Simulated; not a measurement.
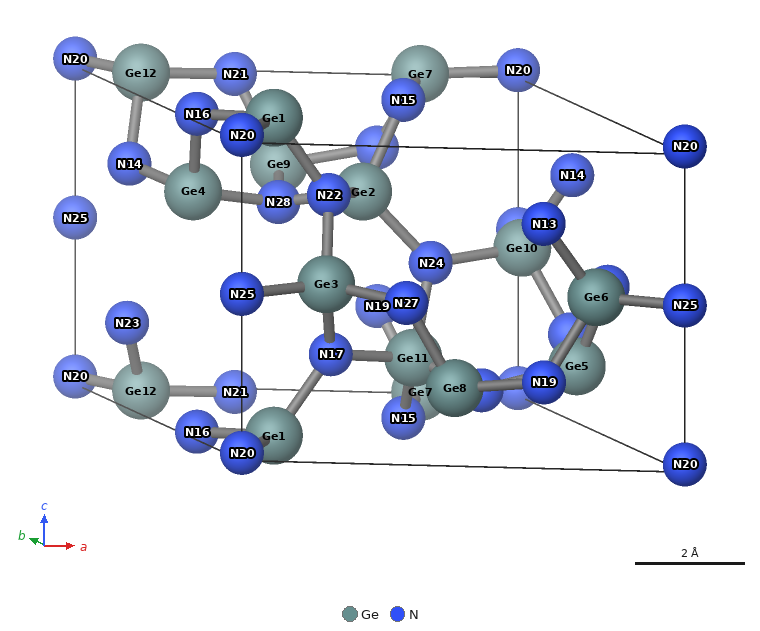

The structure as given in the input (ball-and-stick view of the cell of the calculation, seen slightly off an axis; atoms are numbered from 1 in the order of the input). Near neighbours in the crystal (not all of them lie inside the picture): Ge has 4 N at 1.83 to 1.85 Å; N has 3 Ge at 1.83 to 1.85 Å.

**Single-point calculation of Ge$_{3}$N$_{4}$**

System: Ge$_{3}$N$_{4}$ (28 atoms in the cell).
Method: DFT, PBE, plane waves, PAW.

The structure derives from a Materials Project entry. The run did not end well. Figures and captions count atoms from 1; the log counts them from 0 in places.

## Output
```
Engine: dft, x86_64-unknown-linux-gnu
Pseudopotentials: kind: paw
Pseudopotential: Ge, paw, valence charge 14, recommended cutoff 420 eV (normal), Ge.paw
Pseudopotential: N, paw, valence charge 5, recommended cutoff 420 eV (normal), N.paw
Functional definition: PBE
  parameter kappa = 0.804
  parameter beta = 0.06672455060314922
  exchange = pbe_x(kappa = kappa, mu = beta*pi^2/3)
  correlation = pbe_c(beta = beta)
Crystal: 28 atoms, lattice volume = 348.220 Å³
Basis set: ecut = 420 eV, 6769 PW (Γ), exchange–correlation on 120×120×80 points (8 copies of the dense FFT grid, shifted against one another)
Bands: 152, of which v1, the nominal top of the filled ones, is band 124 counted from 1 (123 counted from 0)
Symmetry: 6 space group operations
Space group: P31c (ITA 159), of the structure as read, at distance tolerance 7.0e-5 Å
k-points: 14 of 80 (time reversal used)
Non-local potential: Ge, projectors of the file, l = 0: 2, l = 1: 2, l = 2: 3, l = 3: 1
Non-local potential: N, projectors of the file, l = 0: 2, l = 1: 2, l = 2: 1
PAW form: soft (Blöchl's): semilocal exchange-correlation on the pseudo side does not see the compensation charge
PAW one-centre angular grid: Ge, 590 points (default); XC on 64 Gauss nodes
PAW one-centre angular grid: N, 110 points (default); XC on 64 Gauss nodes
Initial density: superposition of atomic densities (chi_scale 0.1, normalization cell, long waves kept (reshape's long-wave potential 0.02 eV rms))
Initial wavefunctions: pseudopotential atomic-orbital guess
Functional: x = pbe(κ = 0.804, μ = 0.2195149727645171), c = pbe(β = 0.06672455060314922)
SCF iter   1: F=—  HF=-57697.980271 eV  |F-HF|=—  |Δ(HF+E_count)|=         —  Δρ=6.03e-2 (↑6.03e-2 ↓6.03e-2)  dr2=5.04e1  dr2_m=0.00e0  M=0.000 μB ∫|m|=0.000 μB  β_m=0.30  ethr=3.10e-3  ⟨swp⟩=6.0  Hψ=7438  notcnv=0  defer=96
preconditioner: auto → Resta (q_TF=auto, 2.578 Å⁻¹)  ε∞=3.1  [insulator: Δε(μ)=3.149 eV  Ē_g=21.693 eV  σ=0.020 eV  W_gap=1.00  n_scr=106 (ndim 8)  ℏωp=31.3 eV  f_vac=0.051  D(μ)=0.00/eV (n_scr^D=0)  ε∞_Penn≈3.1]
spin=Collinear: Resta preconditioning applied to the charge; magnetization (m = ρ↑ − ρ↓) channel mixes plain (no charge-response kernel on spin).
SCF iter   2: F=—  HF=-57686.685125 eV  |F-HF|=—  |Δ(HF+E_count)|=    1.13e1  Δρ=3.13e-2 (↑3.13e-2 ↓3.13e-2)  dr2=1.23e1  dr2_m=0.00e0  M=0.000 μB ∫|m|=0.000 μB  β_m=0.43  ethr=3.10e-3  ⟨swp⟩=2.0  Hψ=3391  notcnv=0  defer=294
SCF iter   3: F=—  HF=-57683.916772 eV  |F-HF|=—  |Δ(HF+E_count)|=    2.77e0  Δρ=1.20e-2 (↑1.20e-2 ↓1.20e-2)  dr2=1.07e0  dr2_m=0.00e0  M=0.000 μB ∫|m|=0.000 μB  β_m=0.70  ethr=3.10e-3  ⟨swp⟩=2.6  Hψ=2813  notcnv=0  defer=294
SCF iter   4: F=—  HF=-57683.587644 eV  |F-HF|=—  |Δ(HF+E_count)|=   3.29e-1  Δρ=2.54e-3 (↑1.27e-3 ↓2.54e-3)  dr2=4.47e-2  dr2_m=5.09e-3  M=0.225 μB ∫|m|=0.228 μB  ethr=4.29e-4  ⟨swp⟩=2.4  Hψ=2563  notcnv=0  defer=287
Mixer restart at iter 4: flushing history
SCF iter   5: F=—  HF=-57683.895851 eV  |F-HF|=—  |Δ(HF+E_count)|=         —  Δρ=1.66e-3 (↑1.66e-3 ↓1.63e-3)  dr2=2.50e-2  dr2_m=3.57e-3  M=0.000 μB ∫|m|=0.034 μB  β_m=0.70  ethr=1.80e-5  ⟨swp⟩=3.2  Hψ=5941  notcnv=0  defer=574
Mixer restart at iter 5: flushing history
SCF iter   6: F=—  HF=-57683.907227 eV  |F-HF|=—  |Δ(HF+E_count)|=         —  Δρ=6.88e-4 (↑6.88e-4 ↓6.88e-4)  dr2=7.65e-3  dr2_m=0.00e0  M=0.000 μB ∫|m|=0.000 μB  β_m=0.70  ethr=1.01e-5  ⟨swp⟩=4.6  Hψ=5680  notcnv=0  defer=287
SCF iter   7: F=—  HF=-57683.910841 eV  |F-HF|=—  |Δ(HF+E_count)|=   3.61e-3  Δρ=3.82e-4 (↑3.82e-4 ↓3.82e-4)  dr2=2.39e-3  dr2_m=0.00e0  M=0.000 μB ∫|m|=0.000 μB  β_m=0.74  ethr=3.08e-6  ⟨swp⟩=2.0  Hψ=4282  notcnv=0  defer=287
SCF iter   8: F=—  HF=-57683.912391 eV  |F-HF|=—  |Δ(HF+E_count)|=   1.55e-3  Δρ=2.08e-4 (↑2.08e-4 ↓2.08e-4)  dr2=8.45e-4  dr2_m=0.00e0  M=0.000 μB ∫|m|=0.000 μB  β_m=0.77  ethr=9.63e-7  ⟨swp⟩=2.0  Hψ=3570  notcnv=0  defer=287
SCF iter   9: F=—  HF=-57683.913155 eV  |F-HF|=—  |Δ(HF+E_count)|=   7.64e-4  Δρ=4.04e-5 (↑4.04e-5 ↓4.04e-5)  dr2=3.18e-5  dr2_m=0.00e0  M=0.000 μB ∫|m|=0.000 μB  β_m=0.81  ethr=3.41e-7  ⟨swp⟩=3.0  Hψ=4262  notcnv=0  defer=287
SCF iter  10: F=—  HF=-57683.913284 eV  |F-HF|=—  |Δ(HF+E_count)|=   1.29e-4  Δρ=2.62e-5 (↑2.62e-5 ↓2.62e-5)  dr2=1.25e-5  dr2_m=0.00e0  M=0.000 μB ∫|m|=0.000 μB  β_m=0.85  ethr=1.28e-8  ⟨swp⟩=3.0  Hψ=4420  notcnv=0  defer=287
SCF iter  11: F=—  HF=-57683.913300 eV  |F-HF|=—  |Δ(HF+E_count)|=   1.62e-5  Δρ=1.29e-5 (↑1.29e-5 ↓1.29e-5)  dr2=2.08e-6  dr2_m=0.00e0  M=0.000 μB ∫|m|=0.000 μB  β_m=0.71  ethr=5.05e-9  ⟨swp⟩=2.2  Hψ=2742  notcnv=0  defer=287
```

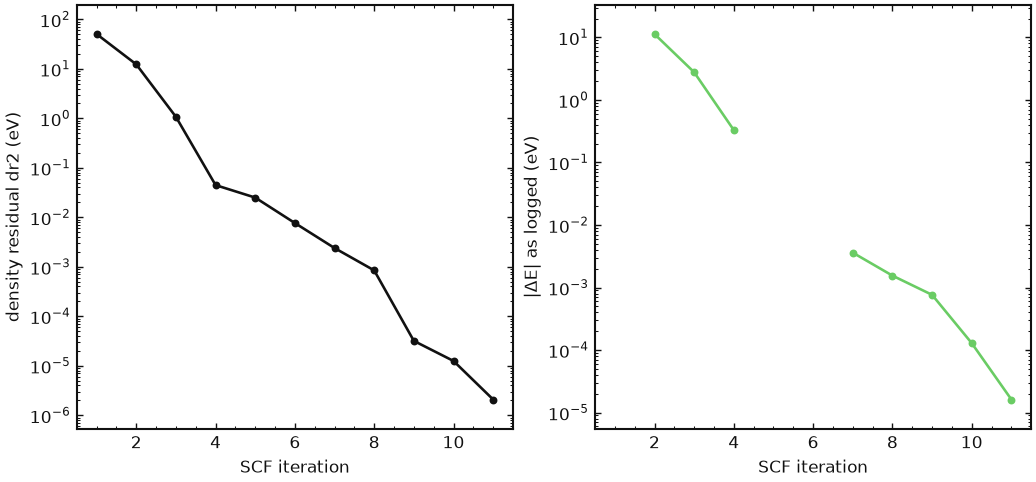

Convergence of the self-consistent field: density residual dr2 and size of the energy change against the SCF iteration. The run ended after 11 iterations.

The run was set up as follows.

## Input file
```yaml
crystal:
  lattice:
    - [8.2233710353, 0.0, 0.0]
    - [-4.1116855176, 7.1216482213, 0.0]
    - [0.0, 0.0, 5.94597379]
  atoms:
    - { symbol: Ge, position: [0.16762055, 0.25336992, 0.02372279] }
    - { symbol: Ge, position: [0.48860189, 0.57098709, 0.72691243] }
    - { symbol: Ge, position: [0.25336992, 0.16762055, 0.52372279] }
    - { symbol: Ge, position: [0.0823852, 0.51139811, 0.72691243] }
    - { symbol: Ge, position: [0.9176148, 0.42901291, 0.22691243] }
    - { symbol: Ge, position: [0.83237945, 0.08574937, 0.52372279] }
    - { symbol: Ge, position: [0.74663008, 0.91425063, 0.02372279] }
    - { symbol: Ge, position: [0.51139811, 0.0823852, 0.22691243] }
    - { symbol: Ge, position: [0.42901291, 0.9176148, 0.72691243] }
    - { symbol: Ge, position: [0.91425063, 0.74663008, 0.52372279] }
    - { symbol: Ge, position: [0.57098709, 0.48860189, 0.22691243] }
    - { symbol: Ge, position: [0.08574937, 0.83237945, 0.02372279] }
    - { symbol: "N", position: [0.68012396, 0.99682475, 0.77015335] }
    - { symbol: "N", position: [0.00317525, 0.68329921, 0.77015335] }
    - { symbol: "N", position: [0.61162608, 0.656436, 0.99923872] }
    - { symbol: "N", position: [0.04480992, 0.38837392, 0.99923872] }
    - { symbol: "N", position: [0.31987604, 0.31670079, 0.27015335] }
    - { symbol: "N", position: [0.95519008, 0.343564, 0.49923872] }
    - { symbol: "N", position: [0.68329921, 0.00317525, 0.27015335] }
    - { symbol: "N", position: [0.0, 0.0, 0.02443343] }
    - { symbol: "N", position: [0.343564, 0.95519008, 0.99923872] }
    - { symbol: "N", position: [0.31670079, 0.31987604, 0.77015335] }
    - { symbol: "N", position: [0.99682475, 0.68012396, 0.27015335] }
    - { symbol: "N", position: [0.656436, 0.61162608, 0.49923872] }
    - { symbol: "N", position: [0.0, 0.0, 0.52443343] }
    - { symbol: "N", position: [0.6666666667, 0.3333333333, 0.16549071] }
    - { symbol: "N", position: [0.38837392, 0.04480992, 0.49923872] }
    - { symbol: "N", position: [0.3333333333, 0.6666666667, 0.66549071] }
kpoints:
  mp_grid: { grid: [4, 4, 5] }
scf:
  occupations: { method: fermi_dirac, width: 0.02 }
hamiltonian:
  xc: pbe
  pseudopotentials: { kind: paw }
output:
  forces: true
  stress: true
  populations: true
  efg:
    quadrupole_moments_barn: { Ge: -0.196, "N": 0.02044 }
    contact_densities: true
  write_density: true
  write_potential: true
  elf: true
  volumetric_format: npy
magnetization:
  spin_polarized: true
```

Launched with:
```bash
dft run input.yaml --threads 1 --pin off --max-ram 2560MiB --backend cpu --events-out ev --progress --plain --runs-dir out
```

## Outcome

| quantity | value |
| --- | --- |
| outcome | stopped at the time limit |
| space group (tolerance 0.01 Å) | P31c (159) |
| hardware | 1 thread of Intel Xeon @ 2.50GHz (Skylake/Cascade Lake), 12 GiB of memory available, shared host |
| wall time | 2.2 min |
| peak memory | 1.4 GiB |

Settings chosen away from the usual ones: magnetization = {"spin_polarized": true}. The run was cut off by its time limit, so the output is incomplete. The program warns: spin is on but no starting moments are given.
